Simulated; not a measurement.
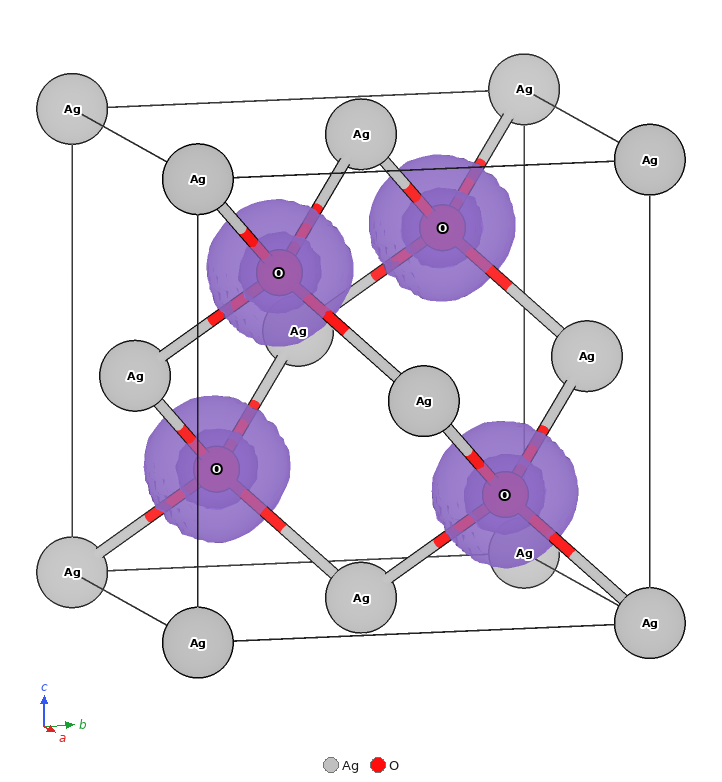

*AgO. Isosurface of the electron localisation function at 0.75 (purple), seen slightly off an axis. Only the valence region is drawn (cores and ρ < 0.01 e/Å³ removed). Sticks mark near contacts.*

Space group F-43m; computed pressure about 14 GPa in this cell; the program warned that a starting moment wasn't kept; spin-polarised, but the moments vanished.

All numbers below come from DFT r2SCAN, scalar-relativistic, plane waves, PAW.

Core electrons are frozen (PAW), and the valence fields are smoothed inside the atomic spheres.

The calculation's input:

```
crystal:
  lattice:
    - [0.0, 2.408, 2.408]
    - [2.408, 0.0, 2.408]
    - [2.408, 2.408, 0.0]
  atoms:
    - { symbol: Ag, position: [0.0, 0.0, 0.0], spin: 0.28 }
    - { symbol: O, position: [0.75, 0.75, 0.75], spin: 0.36 }
basis:
  ecutwfc: 500
kpoints:
  mp_grid: { grid: [18, 18, 18] }
hamiltonian:
  xc: r2scan
scf:
  occupations: { method: gaussian, width: 0.15 }
output:
  forces: true
  stress: true
  eigenvalues: true
  populations: true
  write_density: true
  write_potential: true
  elf: true
  volumetric_format: npy
magnetization:
  spin_polarized: true
```

Command:

```sh
dft run input.yaml --threads 1 --pin off --max-ram 2560MiB --backend cpu --events-out ev --progress --plain --runs-dir out
```

Below, planes, directions and counts refer to the conventional cell (a = 4.82 Å, b = 4.82 Å, c = 4.82 Å, α = 90.00°, β = 90.00°, γ = 90.00°).

Question: Identify the bonds, lone pairs and shells in this picture.

Answer: The surface consists of four regions wrapped around O (the valence shell of each), counted in one cell of 8 atoms. Regions shared between cells count once.

Values along some short contacts:
Ag–O (2.09 Å): the ELF peaks at about 0.80 in the valence shell of O, 0.6 Å from its nucleus, and drops to about 0.15 between the two atoms (no shared electron pair shows on this line).

Question: Does the calculation make it a metal, or give it a gap?

Answer: It is metallic or semimetallic at this level of theory: no gap opens.
